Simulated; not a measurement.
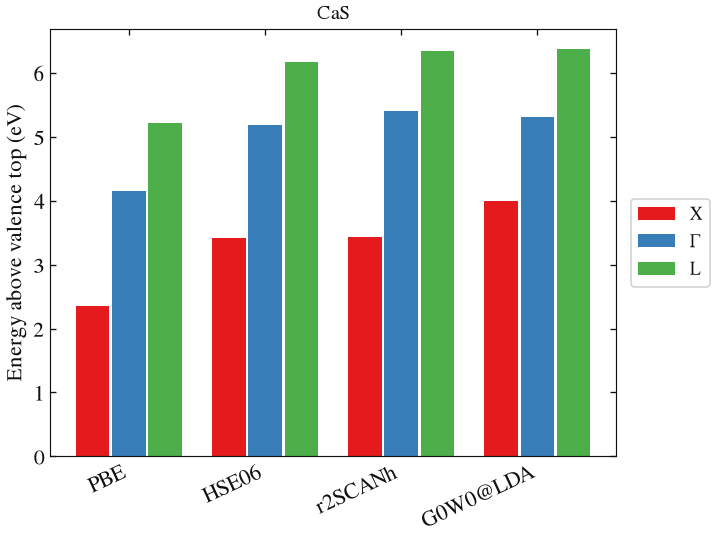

Lowest conduction level at each named k point, counted from the valence-band top at Γ, by several methods on one cell of rocksalt CaS, space group Fm-3m, 2 atoms in the primitive cell, relaxed with r2SCAN; cubic a = 5.696 Å. All runs are without spin-orbit coupling and carry no moments.

```csv
method,program,X (eV),Γ (eV),L (eV)
PBE,unnamed code,2.36,4.15,5.21
HSE06,unnamed code,3.41,5.18,6.18
r2SCANh,unnamed code,3.43,5.40,6.35
G0W0@LDA,unnamed code,4.00,5.31,6.37
```

Question: What does G0W0@HSE06 give? It was run as: HSE06, built-in PAW set, 6×6×6 k mesh, 420 eV cutoff, fixed occupations, G0W0 with empty bands 253, screening cutoff 180 eV and frequency treatment contour deformation.

Answer: It starts from HSE06, whose row gives 3.41 eV at X. G0W0@HSE06 gives 4.60 eV at X, 6.00 eV at Γ and 7.03 eV at L, which is +1.19 eV from HSE06 at X.

Question: Does G0W0@HSE06 shift these levels rigidly from HSE06?

Answer: The shifts are +1.19 eV at X, +0.82 eV at Γ and +0.85 eV at L: a spread of 0.37 eV on a mean of 0.95 eV, so one shift doesn't describe them. Over all 9 corrected points, named or not, the shifts from that run's own start go from +0.82 to +1.33 eV.

Question: How do the methods rank at X?

Answer: From low to high: PBE 2.36, HSE06 3.41, r2SCANh 3.43, G0W0@LDA 4.00, G0W0@HSE06 4.60 eV. Too close to rank are HSE06 against r2SCANh (different cutoffs).

Settings. PBE: built-in PAW set, 8×8×8 k mesh, 420 eV cutoff, Fermi-Dirac smearing of 0.02 eV. HSE06: built-in PAW set, 6×6×6 k mesh, 420 eV cutoff, fixed occupations. r2SCANh: built-in PAW set, 6×6×6 k mesh, 500 eV cutoff, fixed occupations. G0W0@LDA: LDA, built-in PAW set, 4×4×4 k mesh, 420 eV cutoff, fixed occupations, G0W0 with empty bands 173, screening cutoff 140 eV and frequency treatment contour deformation.

These are five of the 13 methods that were run on this cell. HSE06, r2SCANh, G0W0@LDA and G0W0@HSE06: the PAW data sets were made with another functional. HSE06 and r2SCANh: the k mesh is thin for exact exchange. LDA, GGA and most meta-GGA functionals understate gaps. G0W0@LDA: the k mesh is coarse, so the values aren't converged. G0W0@HSE06: the k mesh is thin for GW. The GW runs differ in bands or cutoffs. The GW values are at finite bands, cutoffs and mesh, short of the basis limit.

Time and hardware: 5 timed runs behind this (inputs of 2 atoms) took 0.46 to 82 s of wall time each (median 16 s), on 2 to 4 threads of various AMD EPYC and Arm Neoverse processors, plus one NVIDIA H100 GPU for one of the runs. Among them: PBE single point, 0.46 s on 4 threads; HSE06 single point, 16 s on 4 threads; r2SCANh single point, 43 s on 2 threads. Each time covers all that its run computed. The hosts were shared, so the times are rough. The program was a development build.
